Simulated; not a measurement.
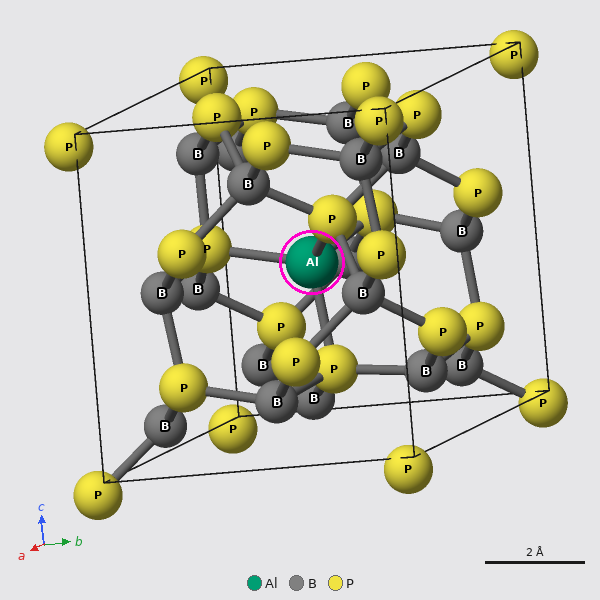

We look at a ball-and-stick model of the crystal slightly off an axis. The supercell is outlined; an atom on or near a face, edge or corner is repeated at each equivalent position. The host is BP, in a cell of 36 sites, and the cell is neutral. A ring marks the defect's site.

Name the defect and give its surroundings.

Answer. Aluminium on a boron site (a substitutional impurity). It is bonded to four P in a tetrahedral arrangement at about 2.2 Å.

The atoms were relaxed in the host's cell with the program, DFT PBE, scalar-relativistic, plane waves, PAW.

Run time: the PBE relaxation behind this (36 atoms in its input) took 82 s of wall time on 4 threads of Arm Neoverse N1, with a peak memory of 1.1 GiB. The machine was shared with other jobs. The program was a development build.
